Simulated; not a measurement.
```
Ca F
1.0
     2.60982    2.60982    0.00000
    -2.60982    2.60982    0.00000
     0.00000    0.00000    5.39600
Ca F
2 4
Cartesian
  0.0000 0.0000 0.0000
  0.0000 2.6098 2.6980
  -1.3049 1.3049 4.0470
  1.3049 1.3049 1.3490
  1.3049 1.3049 4.0470
  -1.3049 1.3049 1.3490
```

Space group I4/mmm; changed on purpose from its base cell (in-plane strain -0.02, out-of-plane length and atoms relaxed by PAW); computed pressure about 3 GPa in this cell.

Computed with DFT, LDA, PAW with the program's default frozen-core files, scalar-relativistic; relaxation of cell and atoms.

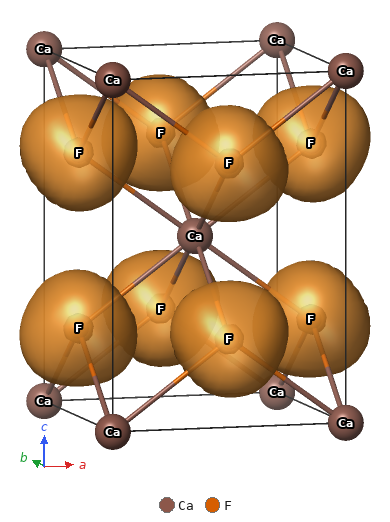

CaF2. Isosurface of the electron localisation function at 0.6 (orange), seen slightly off an axis. Core shells and regions of very low density are left out. Sticks mark near contacts.

In a PAW calculation such maps are meaningful between the atoms, not at the nuclei.

Q: Where are the electrons localised?

A: The surface consists of four regions wrapped around F (the valence shell of each), counted in one cell of 6 atoms. Any copies at cell faces, edges or corners count once. Along the contacts the grid gives the following. Ca–F (2.29 Å): the ELF is about 0.05 at the midpoint (a closed-shell, largely ionic contact).

Q: Does the calculation make it a metal, or give it a gap?

A: It is gapped, with a Kohn–Sham gap of 7.4 eV on the k-point mesh (the band edges may lie off the mesh, which would make the gap smaller).

The LDA relaxation behind this (3 atoms in its input) needed 3.7 s of wall time on one thread of Intel Xeon Platinum 8488C (Sapphire Rapids), with a peak memory of 0.37 GiB. Launch command: `dft run input.yaml --threads 1 --pin off --max-ram 3072MiB --backend cpu --events-out ev --progress --plain --runs-dir out`. The host was shared, and the program was a development build.
